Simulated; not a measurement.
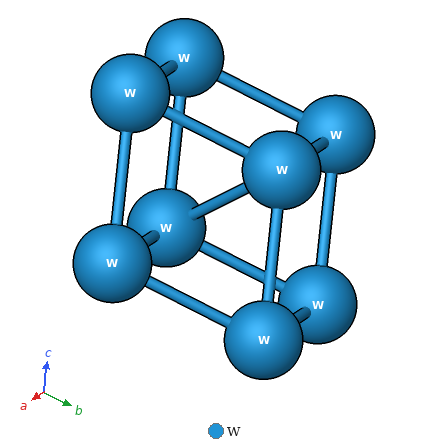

System: W, space group Im-3m (No. 229). The picture shows the cell.

The given structure:
```
CELL_PARAMETERS angstrom
-1.59189 1.59189 1.59189
1.59189 -1.59189 1.59189
1.59189 1.59189 -1.59189
ATOMIC_POSITIONS crystal
W 0.00000 0.00000 0.00000
```

How it was computed, with an electronic-structure code: harmonic phonon frequencies at the irreducible points of a q mesh with atoms at rest in the given cell, q in fractions of the reciprocal cell vectors, no long-range term at q = 0, imaginary frequencies are negative, the first points where there are many; plane waves with PAW datasets. Level: PBE, no spin polarisation.

- wave cutoff: 420 eV
- k mesh: 20×20×20
- occupations: Fermi–Dirac
- smearing width: 0.15 eV
- pressure: 0 GPa
- phonon method: linear response
- q mesh: 2×2×2

Predict the phonon frequencies at several wave vectors (in fractions of the reciprocal vectors of the given cell).

No frequency is imaginary, so the structure is stable to these displacements at the wave vectors computed. The highest mode among the wave vectors computed lies at 214.6 cm⁻¹, at (0 0 −0.5).

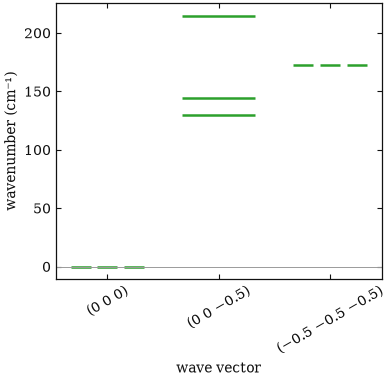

Imaginary frequencies are drawn as negative.

Caveats: levels loosely converged; metal sensitive to the k mesh.

A run of the PBE phonon calculation behind this took 79 s of wall time on one thread of Arm Neoverse V1, with a peak memory of 1.1 GiB. The command was `dft run input.yaml --threads 1 --pin off --max-ram 3072MiB --backend cpu --events-out ev --progress --plain --runs-dir out`. The host was shared, so the time is rough. The program was a development build.
